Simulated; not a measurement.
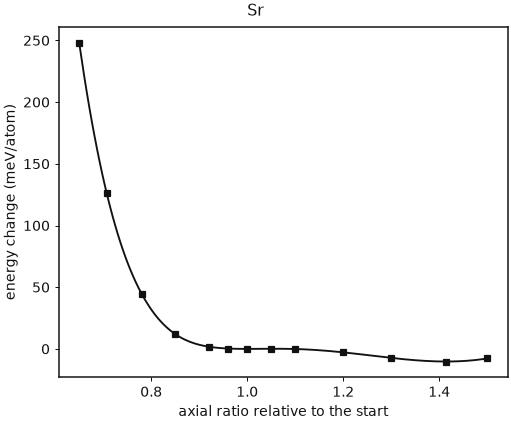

The plot gives the computed energy change against relative axial ratio for Sr, space group Im-3m (No. 229).

Structure:
```yaml
crystal:
  lattice:
    - [-2.42500, 2.42500, 2.42500]
    - [2.42500, -2.42500, 2.42500]
    - [2.42500, 2.42500, -2.42500]
  atoms:
    - { symbol: Sr, position: [0.00000, 0.00000, 0.00000] }
```

Method: deformation of a crystal at fixed volume, lengths along the axis scaled against those across it, fractional coordinates fixed, by plane-wave density functional theory with PAW datasets, free energies less that of the undisturbed cell, pressure positive in compression; scalar-relativistic. Level: PBEsol, no spin polarisation.

| setting | value |
| --- | --- |
| wave cutoff | 420 eV |
| k mesh | 16×16×16 |
| occupations | Gaussian |
| smearing width | 0.15 eV |
| k shift | (0, 0, 0) (mesh steps) |
| start | as given |
| path | tetragonal |
| axis direction | (0, 0, 1) (Cartesian unit vector) |

From this curve and the settings, what does the calculation give for the pressure at the same points?

The pressure goes from −0.076 GPa at relative axial ratio 0.650 to −0.984 GPa at 1.500, not monotonically, with a low of −1.128 GPa at 1.000.

```csv
axial ratio relative to the start,pressure (GPa)
0.650,-0.076
0.707,-0.483
0.780,-0.799
0.850,-0.967
0.920,-1.076
0.960,-1.115
1.000,-1.128
1.050,-1.113
1.100,-1.080
1.200,-1.019
1.300,-0.989
1.414,-0.979
1.500,-0.984
```

Keep in mind: reference crystal is not relaxed.

Cost: 13 of the runs behind this (PBEsol single point) took 4.1 to 14 s of wall time each (median 9.7 s), on one thread of Arm Neoverse V1. Launch command: `dft run input.yaml --threads 1 --pin off --max-ram 2560MiB --backend cpu --events-out ev --progress --plain --runs-dir out`. The hosts were shared, and the program was a development build.
